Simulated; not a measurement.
## Mg12O13: molecular dynamics (part 4 of 4)

Mg12O13 (slab, 25 atoms in the cell); DFT PBE, scalar-relativistic, plane waves, PAW, PAW set soft_1, spin-polarised; cutoff 420 eV, 2×2×1 k-mesh, Fermi–Dirac smearing of 0.02 eV, collinear spins. The structure derives from an entry of the Crystallography Open Database. One setting was made poor on purpose. The input holds or restrains some coordinates. It belongs to a series of runs on one base structure; here: dynamics from the start.

## Trajectory as extended XYZ, continued
```
25
Lattice="5.6144 0.0000 0.0000 2.8072 4.8622 0.0000 0.0000 0.0000 18.7302" Properties=species:S:1:pos:R:3:forces:R:3 step=133 time_fs=133.0 energy=-30472.20887 temperature=472.8
Mg    0.0000    0.0000    1.0000   -0.0889   0.0397  -0.9025
O     4.2108    4.0519    2.1460    0.0801   0.0058   0.8783
Mg    1.4036    2.4311    1.0000   -0.0042   0.0387  -0.9389
O     2.8072    1.6207    2.1460    0.1406   0.0913   0.8885
Mg    2.8072    0.0000    1.0000    0.0504  -0.0161  -0.8380
O     7.0180    4.0519    2.1460    0.1348   0.1771   0.7224
Mg    4.2108    2.4311    1.0000    0.0535  -0.0269  -0.8063
O     5.6144    1.6207    2.1460   -0.1574   0.1415   1.0519
Mg    5.7168    3.2803    3.5410   -0.8987  -1.2726  -0.8928
O     1.4890    2.4354    4.6278    0.0635   0.1127   0.5125
Mg    4.1599    0.8577    3.5810    0.5632  -0.2151  -0.7516
O    -0.0017    0.0333    4.7057    0.2294  -0.3698  -0.6002
Mg    2.8366    3.3099    3.4804    0.1129  -0.2935   0.2210
O     4.1943    2.4208    4.7700    0.1209   0.3263  -0.6656
Mg    1.3821    0.8491    3.4666    0.2563  -0.4982   0.5790
O     2.8070   -0.1076    4.6381   -0.0940   2.0837  -0.0609
Mg    2.8776    1.5981    6.0034   -1.1245  -1.3049   1.1651
O     4.2958    0.6876    7.2180   -0.4075   1.7536  -0.3833
Mg    4.3136    3.9672    6.0046   -0.1541   1.9117   0.6058
O     5.7279    3.3433    7.1217   -0.1897  -0.7172  -0.1328
Mg    5.6437    1.6562    6.1121    0.7392  -0.3883   0.7550
O     1.4440    0.7477    7.0854    0.3100  -0.0031  -0.3186
Mg    7.0274    4.1939    5.9734   -0.1887  -1.5932  -0.1210
O     2.6994    3.1422    7.6200    0.4768  -0.1117  -1.3820
O     2.5986    3.2900    8.8040   -0.0240   0.1285   1.4152
25
Lattice="5.6144 0.0000 0.0000 2.8072 4.8622 0.0000 0.0000 0.0000 18.7302" Properties=species:S:1:pos:R:3:forces:R:3 step=144 time_fs=144.0 energy=-30471.95599 temperature=480.7
Mg    0.0000    0.0000    1.0000   -0.0669  -0.0644  -0.6592
O     4.2108    4.0519    2.1460    0.0084  -0.0950   0.7157
Mg    1.4036    2.4311    1.0000    0.0269   0.0944  -0.8937
O     2.8072    1.6207    2.1460    0.1320   0.1126   0.8991
Mg    2.8072    0.0000    1.0000    0.0115  -0.0567  -0.6678
O     7.0180    4.0519    2.1460    0.1921   0.0332   0.5642
Mg    4.2108    2.4311    1.0000    0.0436   0.0417  -0.6994
O     5.6144    1.6207    2.1460   -0.1837   0.2301   1.1559
Mg    5.7544    3.2657    3.5464   -1.3114  -0.6853  -0.9785
O     1.5155    2.4405    4.6361   -0.7989  -0.2574   0.7576
Mg    4.1490    0.8412    3.5838    0.7062  -0.2574  -0.8205
O    -0.0647   -0.0156    4.6889    0.9239   0.4275  -0.5751
Mg    2.8613    3.2205    3.5334    0.1621   1.1660  -0.9040
O     4.1479    2.4654    4.7913    1.2040  -0.6635  -0.9456
Mg    1.3627    0.8855    3.4745    0.1746  -1.5555   0.3889
O     2.7768   -0.0868    4.5945    0.0192   1.7271   0.4296
Mg    2.8840    1.6112    5.9744   -1.3446  -1.9533   1.6589
O     4.2895    0.6824    7.1940   -0.4129   2.0718  -0.1173
Mg    4.3182    3.9696    5.9904    0.0971   2.1504   0.6967
O     5.7488    3.3572    7.0971   -0.4029  -0.9077   0.0052
Mg    5.6531    1.6565    6.1116    0.2837  -0.2640   0.6317
O     1.4104    0.7374    7.0466    0.7363   0.0379  -0.1144
Mg    7.0716    4.1663    6.0089   -0.5531  -1.3648  -0.5870
O     2.7667    3.1100    7.6296    0.4521  -0.1476  -1.2587
O     2.5887    3.3350    8.7939   -0.0993   0.1797   1.3178
25
Lattice="5.6144 0.0000 0.0000 2.8072 4.8622 0.0000 0.0000 0.0000 18.7302" Properties=species:S:1:pos:R:3:forces:R:3 step=156 time_fs=156.0 energy=-30472.08881 temperature=618.4
Mg    0.0000    0.0000    1.0000   -0.1353  -0.0807  -0.6666
O     4.2108    4.0519    2.1460    0.0091  -0.0931   0.8473
Mg    1.4036    2.4311    1.0000    0.0437   0.1232  -0.7920
O     2.8072    1.6207    2.1460    0.1788   0.0558   0.7877
Mg    2.8072    0.0000    1.0000    0.0756  -0.0248  -0.7167
O     7.0180    4.0519    2.1460    0.1878   0.0818   0.4242
Mg    4.2108    2.4311    1.0000    0.0319  -0.0067  -0.8033
O     5.6144    1.6207    2.1460   -0.2496   0.1510   1.0445
Mg    5.7025    3.2886    3.5227   -0.2111  -0.8310  -0.7511
O     1.4948    2.4078    4.6034   -0.4825   0.0907   0.8489
Mg    4.1527    0.8594    3.5781    0.8364  -0.9106  -0.8383
O    -0.0995   -0.0404    4.7262    1.7465   0.3973  -1.0097
Mg    2.9150    3.1857    3.5440   -1.2244   1.4515  -0.9949
O     4.1957    2.4565    4.7389    0.7190  -0.3322  -0.0174
Mg    1.3501    0.8529    3.4671    0.2046  -1.0682   0.4729
O     2.8077   -0.0639    4.6005   -0.5059   1.3551   0.3888
Mg    2.8660    1.6004    5.9924   -0.7607  -1.8018   1.0143
O     4.2682    0.7202    7.1924   -0.2494   1.2743  -0.5920
Mg    4.3246    4.0021    5.9810    0.1847   1.9456   0.7615
O     5.7566    3.3156    7.0746   -0.5970  -0.2161   0.2062
Mg    5.6179    1.7121    6.0795    0.8883  -1.6561   0.7829
O     1.4504    0.7601    7.0903   -0.1079   0.1052  -0.5643
Mg    7.1091    4.1047    6.0210   -0.9792  -0.2261   0.0415
O     2.7692    3.0711    7.5931    0.3976   0.1207  -0.6078
O     2.6134    3.3326    8.7642   -0.0009   0.0955   0.7334
25
Lattice="5.6144 0.0000 0.0000 2.8072 4.8622 0.0000 0.0000 0.0000 18.7302" Properties=species:S:1:pos:R:3:forces:R:3 step=167 time_fs=167.0 energy=-30472.04757 temperature=394.1
Mg    0.0000    0.0000    1.0000   -0.1177  -0.0356  -0.6270
O     4.2108    4.0519    2.1460    0.0165  -0.0704   0.8528
Mg    1.4036    2.4311    1.0000    0.0347   0.0529  -0.6896
O     2.8072    1.6207    2.1460    0.1461   0.0650   0.7690
Mg    2.8072    0.0000    1.0000    0.0493   0.0298  -0.7027
O     7.0180    4.0519    2.1460    0.2408   0.1440   0.3527
Mg    4.2108    2.4311    1.0000    0.0463  -0.0260  -0.7822
O     5.6144    1.6207    2.1460   -0.2324   0.1722   0.9654
Mg    5.7063    3.3363    3.5089   -0.1912  -1.7201  -0.9600
O     1.4888    2.3988    4.5880   -0.3330   0.5824   1.0985
Mg    4.1467    0.8870    3.5753    0.9343  -0.9697  -1.1104
O    -0.0874   -0.0073    4.6911    1.2337  -0.1073  -0.3651
Mg    2.9156    3.1969    3.5339   -1.2466   1.2747  -0.9474
O     4.2112    2.4599    4.7301    0.4387   0.0923   0.2876
Mg    1.3264    0.8284    3.5109    0.2887  -0.6542  -0.2177
O     2.8072   -0.0579    4.5814   -0.4144   1.6436   1.0091
Mg    2.8558    1.6070    5.9541   -0.6092  -1.8350   1.3599
O     4.2579    0.6936    7.2308   -0.1680   1.2240  -1.1348
Mg    4.3454    4.0330    6.0301   -0.1880   1.3728   0.1766
O     5.7355    3.3404    7.1029   -0.0442  -0.6638  -0.0469
Mg    5.6008    1.7107    6.0817    0.9223  -1.4250   1.1004
O     1.4561    0.7602    7.0905   -0.2013   0.5908  -0.5780
Mg    7.1095    4.0868    6.0075   -0.8777   0.0415   0.1974
O     2.8114    3.0476    7.6279    0.2808   0.1627  -0.5162
O     2.6477    3.3214    8.7976   -0.0085   0.0584   0.5085
25
Lattice="5.6144 0.0000 0.0000 2.8072 4.8622 0.0000 0.0000 0.0000 18.7302" Properties=species:S:1:pos:R:3:forces:R:3 step=178 time_fs=178.0 energy=-30472.18943 temperature=629.1
Mg    0.0000    0.0000    1.0000   -0.1020  -0.0571  -0.7035
O     4.2108    4.0519    2.1460   -0.0535  -0.0724   0.7275
Mg    1.4036    2.4311    1.0000    0.0613   0.0843  -0.7768
O     2.8072    1.6207    2.1460    0.1669   0.1776   0.8789
Mg    2.8072    0.0000    1.0000    0.0595   0.0502  -0.6860
O     7.0180    4.0519    2.1460    0.2173   0.0150   0.4768
Mg    4.2108    2.4311    1.0000   -0.0030  -0.0491  -0.8150
O     5.6144    1.6207    2.1460   -0.2140   0.2546   0.9691
Mg    5.6573    3.3192    3.4941    0.1518  -1.4290  -0.7368
O     1.4453    2.4166    4.6640    0.3080   0.8135   0.2278
Mg    4.2158    0.8415    3.5879   -0.4372  -0.1431  -1.4003
O    -0.0889    0.0344    4.6588    1.4367  -0.9183   0.2187
Mg    2.9192    3.2191    3.5297   -1.1593   0.6992  -0.3157
O     4.2432    2.4554    4.7690   -0.4500   0.1100  -0.5295
Mg    1.3322    0.8817    3.4968    0.4564  -0.8497  -0.0782
O     2.7562   -0.0485    4.5365    0.3238   1.6732   1.2779
Mg    2.8510    1.5683    5.9349   -0.3564  -1.0781   1.3851
O     4.2806    0.7163    7.2145   -0.5438   0.5947  -1.1126
Mg    4.3971    4.0516    6.0430   -1.3607   0.8486  -0.5607
O     5.6494    3.2981    7.1344    1.3073  -0.2762   0.2595
Mg    5.6121    1.6931    6.1005    0.7356  -1.2699   0.7962
O     1.4446    0.7458    7.0693    0.0538   0.8518  -0.1284
Mg    7.0809    4.0818    5.9885   -0.6304  -0.1667   0.6552
O     2.8809    3.0814    7.5930   -0.1556   0.3785   0.8312
O     2.6740    3.3309    8.7838    0.1872  -0.2418  -0.8604
25
Lattice="5.6144 0.0000 0.0000 2.8072 4.8622 0.0000 0.0000 0.0000 18.7302" Properties=species:S:1:pos:R:3:forces:R:3 step=189 time_fs=189.0 energy=-30472.07511 temperature=622.1
Mg    0.0000    0.0000    1.0000   -0.1185  -0.1112  -0.6787
O     4.2108    4.0519    2.1460   -0.0942  -0.1096   0.5241
Mg    1.4036    2.4311    1.0000    0.1126   0.1259  -0.8284
O     2.8072    1.6207    2.1460    0.2021   0.2376   0.6493
Mg    2.8072    0.0000    1.0000    0.0765   0.0636  -0.6411
O     7.0180    4.0519    2.1460    0.2968  -0.0164   0.2230
Mg    4.2108    2.4311    1.0000   -0.0502  -0.0459  -0.8192
O     5.6144    1.6207    2.1460   -0.3189   0.3471   0.7715
Mg    5.6584    3.3033    3.4600    0.0845  -0.6722   0.2493
O     1.4325    2.4045    4.6713    0.3061   1.0065   0.1452
Mg    4.2392    0.8418    3.5876   -1.1005  -0.0572  -1.0229
O    -0.0916    0.0800    4.6625    1.7128  -1.4154   0.3634
Mg    2.9311    3.2015    3.5431   -1.5309   1.1337  -0.1508
O     4.1798    2.4867    4.8028    0.3819  -0.2583  -0.5290
Mg    1.3284    0.9086    3.4588    0.8945  -1.3683   0.6811
O     2.7766   -0.0429    4.5317   -0.0420   1.3143   0.9340
Mg    2.8509    1.5656    5.9923   -0.0951  -1.1475   0.7222
O     4.2699    0.6686    7.1877   -0.2784   1.3883  -0.3580
Mg    4.3808    4.0807    6.0540   -0.8347   0.0807  -1.2078
O     5.6605    3.3013    7.1151    0.9894  -0.3882   0.5620
Mg    5.6414    1.6876    6.1035    0.1517  -1.1361   0.4975
O     1.4545    0.7254    7.0741   -0.1673   1.3662   0.4460
Mg    7.1056    4.0633    6.0487   -0.6519  -0.4057  -0.5723
O     2.8956    3.0967    7.5992   -0.2826   0.4568   1.5814
O     2.6514    3.3510    8.7972    0.3561  -0.3887  -1.5419
25
Lattice="5.6144 0.0000 0.0000 2.8072 4.8622 0.0000 0.0000 0.0000 18.7302" Properties=species:S:1:pos:R:3:forces:R:3 step=200 time_fs=200.0 energy=-30472.25955 temperature=571.8
Mg    0.0000    0.0000    1.0000   -0.1277  -0.0736  -0.7415
O     4.2108    4.0519    2.1460   -0.0319  -0.1289   0.5368
Mg    1.4036    2.4311    1.0000    0.0841   0.1137  -0.9118
O     2.8072    1.6207    2.1460    0.2284   0.2061   0.7044
Mg    2.8072    0.0000    1.0000    0.1098   0.0429  -0.7577
O     7.0180    4.0519    2.1460    0.2241  -0.0429   0.3800
Mg    4.2108    2.4311    1.0000   -0.0434  -0.0644  -0.8918
O     5.6144    1.6207    2.1460   -0.1985   0.2223   0.8546
Mg    5.6424    3.2713    3.4512    0.0786  -0.3865   0.3972
O     1.4192    2.4016    4.6634    0.3438   0.8089   0.1473
Mg    4.2380    0.8366    3.5958   -0.3621  -0.0946  -0.7721
O    -0.0379    0.0342    4.6581    0.9137  -0.8118   0.2111
Mg    2.9000    3.2128    3.5203   -1.0578   0.8735   0.1119
O     4.1830    2.4810    4.7937    0.3558  -0.1933  -0.4212
Mg    1.3832    0.8728    3.4500    0.1124  -0.9176   0.5932
O     2.7857   -0.0317    4.5365    0.2322   0.8182   0.8533
Mg    2.8264    1.6181    6.0051    0.4151  -1.2355   0.9892
O     4.2938    0.6265    7.2103   -0.4207   1.4334  -0.7029
Mg    4.4336    4.1337    6.0427   -1.4409  -0.4874  -1.0039
O     5.6969    3.3226    7.1306    0.4705  -0.6413   0.4034
Mg    5.6852    1.6806    6.1284   -0.8294  -1.0127   0.3544
O     1.4201    0.7385    7.1174    0.4755   1.2738   0.2554
Mg    7.0425    4.0463    6.0017    0.4296   0.3618  -0.6673
O     2.9356    3.1608    7.5998   -0.1047   0.0377   0.3697
O     2.6465    3.3202    8.7789    0.1433  -0.1022  -0.2918
```

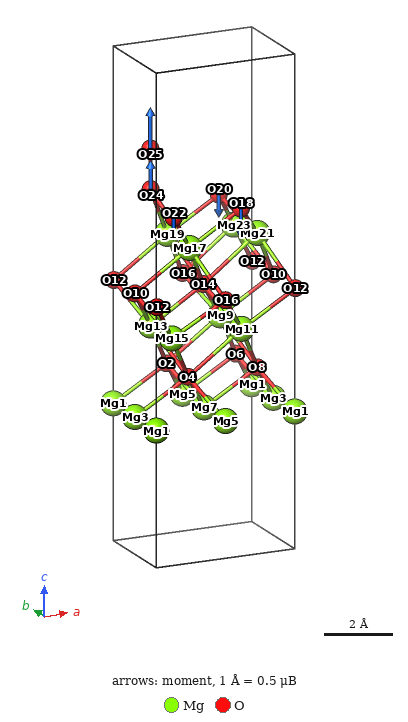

*Magnetic moments of the sites as blue arrows (ball-and-stick view of the cell of the calculation, with the vacuum cut short, seen slightly off an axis; atoms are numbered from 1 in the order of the input); small moments hardly show. The run is collinear, so the axis drawn is arbitrary.*

Site moments: O25 (0.62 μB); O18 (−0.46 μB); O24 (0.44 μB); O20 (−0.35 μB); O22 (−0.34 μB). They are counted near the atoms and needn't add up to the moment of the cell.

## Key numbers

- outcome: finished
- mean temperature over the second half: 583 K
- trajectory: 200 steps, 200 fs
- ensemble: nvt_langevin
- temperature in the input: 600.0 K
- time step: 1 fs
- electrons treated: 198
- potential energy (free energy of the electrons) (last step): −30472.2596 eV
- Fermi energy (last step): 0.879 eV
- net moment of the cell (last step): 0.53 μB
- integrated absolute moment (last step): 3.35 μB
- largest force (length of the vector) (last step), held atoms and coordinates included: 1.823 eV/Å
- hardware: 4 threads of AMD EPYC (Zen 3), 24 GiB of memory available, shared host
- wall time: 22 min (CPU time 84 min)
- peak memory: 1.5 GiB

A deliberately poor setting: heavy friction. The k-point mesh may be coarse for a cell of this size, so the results may not be converged. So short a trajectory is not equilibrated.
